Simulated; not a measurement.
Start from this file.

```cif
data_structure
_symmetry_space_group_name_H-M 'P 1'
_symmetry_Int_Tables_number 1
_cell_length_a 6.4782
_cell_length_b 6.4782
_cell_length_c 6.4782
_cell_angle_alpha 90.000
_cell_angle_beta 90.000
_cell_angle_gamma 90.000
_cell_volume 271.87
loop_
_atom_site_label
_atom_site_type_symbol
_atom_site_fract_x
_atom_site_fract_y
_atom_site_fract_z
_atom_site_occupancy
Sb1 Sb 0.71913 0.76544 0.25000 1
Sb2 Sb 0.21913 0.76544 0.75000 1
Sb3 Sb 0.21913 0.26544 0.25000 1
Sb4 Sb 0.71913 0.26544 0.75000 1
In1 In 0.50000 0.50000 0.00000 1
In2 In 0.00000 0.50000 0.50000 1
In3 In 0.00000 0.00000 0.00000 1
In4 In 0.50000 0.00000 0.50000 1
```

> Interpret the file: composition, symmetry and coordination.

The solid is InSb. The space group is P1: only translations remain. It is a distorted form of a face-centred cubic structure, space group F-43m (No. 216) within 0.45 Å: zinc blende (sphalerite type). Content of the cell: 4 In, 4 Sb (Z = 4). Sb bonds to four In in a distorted tetrahedral arrangement at 2.64 to 2.98 Å. Each In atom has four Sb in a distorted tetrahedral arrangement at 2.64 to 2.98 Å around it. The bonds build a three-dimensional framework.

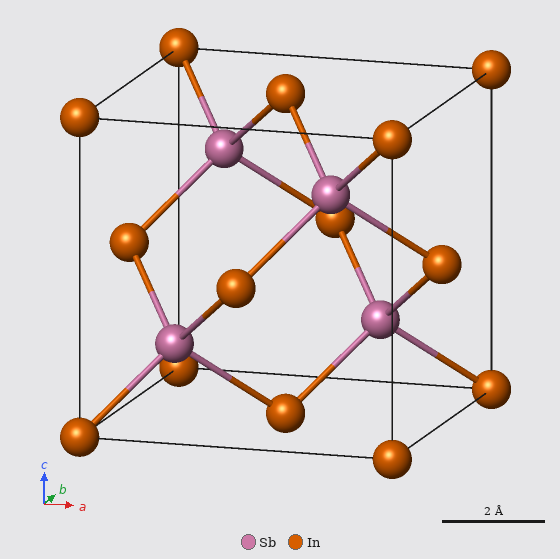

Drawn in the ball-and-stick manner and seen slightly off an axis. The frame is the drawn cell (a repeat of the simulation cell); atoms at its boundary are shown with their periodic copies. Colours: indium orange, antimony pink.

The structure comes from a structure as deposited in the Crystallography Open Database. The cell was then strained or its atoms displaced on purpose. It was the input of a calculation with the program.

At this level of theory the cell isn't at rest (force components up to 1.3 eV/Å), so its distances can differ from those at equilibrium, the more so the softer the solid.

Cost: the LDA single point behind this (2 atoms in its input) took 3.9 s on one thread of AMD EPYC 9R14 (Zen 4), with a peak memory of 0.46 GiB. The command was `dft run input.yaml --threads 1 --pin off --max-ram 2560MiB --backend cpu --events-out ev --progress --plain --runs-dir out`. The host was shared with other jobs. The program was a development build.
